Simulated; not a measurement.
System: Al$_{3}$Pd$_{2}$.

Space group P-3m1; the calculation finds a residual pressure of about 3 GPa at this fixed cell. The cell comes from a database of computed structures, not from a measurement.

```yaml
crystal:
  lattice:
    - [4.21215, 0.00000, 0.00000]
    - [-2.10608, 3.64783, 0.00000]
    - [0.00000, 0.00000, 5.17238]
  atoms:
    - { symbol: Al, position: [0.00000, 0.00000, 0.00000] }
    - { symbol: Al, position: [0.33333, 0.66667, 0.64493] }
    - { symbol: Al, position: [0.66667, 0.33333, 0.35507] }
    - { symbol: Pd, position: [0.33333, 0.66667, 0.15687] }
    - { symbol: Pd, position: [0.66667, 0.33333, 0.84313] }
```

Method: DFT PBE, scalar-relativistic, plane waves, PAW.

Which states lie at the band edges, or at the Fermi level if it is a metal?

The calculation finds no gap at the Fermi level.
The states at the Fermi level: Al 3p (65 %) and Pd 4d (25 %) by Löwdin projection on a minimal orbital set; in space Pd about 75 % and Al about 25 %. The two measures disagree here: the projection uses a minimal set of atomic orbitals, while the spatial cells share out diffuse density by volume.

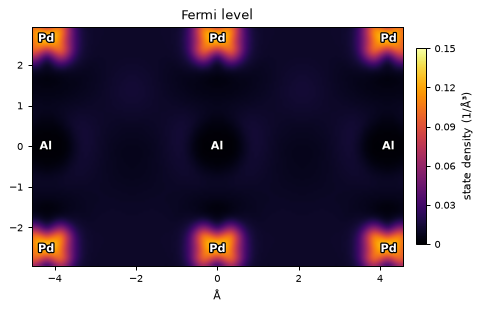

Computed densities of these states (window −0.25 to +0.25 eV about the Fermi level) on the (100) plane of the conventional cell.

In a PAW calculation such maps are meaningful between the atoms, not at the nuclei.

The run took 12 s on 2 threads of Arm Neoverse N1, on a shared host, peak memory 0.45 GiB.
